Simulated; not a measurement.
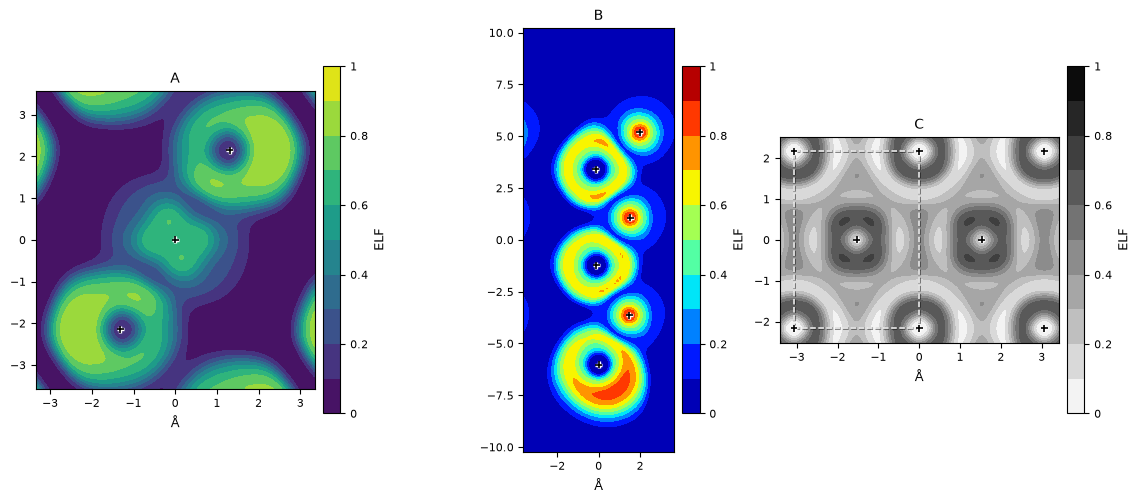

The ELF of 3 systems, each on a plane through atoms (crosses mark nuclei in the plane).

Computed with DFT r2SCAN, scalar-relativistic, plane waves, PAW.

System 1: CdTe (slab), the (100) plane of the calculation cell, a cut from vacuum to vacuum. 

System 2: TiRu, the (101̄) plane of the conventional cell. Space group Pm-3m; computed without spin polarisation.

```
Ti Ru
1.0
     3.06614    0.00000    0.00000
     0.00000    3.06614    0.00000
     0.00000    0.00000    3.06614
Ti Ru
1 1
Cartesian
  1.5331 1.5331 1.5331
  0.0000 0.0000 0.0000
```

System 3: PtSe₂, the (110) plane of the conventional cell. Space group P-3m1; changed on purpose from its base cell (volume × 1.03, shape and atoms relaxed).

Which map belongs to which system?

Panel A is system 3, PtSe₂: the plane holds Pt and Se. Pt–Se (2.52 Å): the ELF is about 0.50 at the midpoint. Panel B is system 1, CdTe: the plane holds Te and Cd. Cd–Te (2.81 Å): the ELF is about 0.50 at the midpoint. Panel C is system 2, TiRu: the plane holds Ti and Ru. Ti–Ru (2.66 Å): the ELF is about 0.30 at the midpoint (no shared electron pair shows on this line).

Wall times: r2SCAN cell relaxation (2 atoms), 21 s on one thread of Intel Xeon Platinum 8488C (Sapphire Rapids); r2SCAN fixed-volume relaxation (3 atoms), 41 s on 2 threads of Intel Xeon Platinum 8488C (Sapphire Rapids); r2SCAN relaxation (12 atoms), 4.7 min on 2 threads of AMD EPYC 9R45 (Zen 5). This isn't a like-for-like benchmark. The hosts were shared, and the program was a development build.
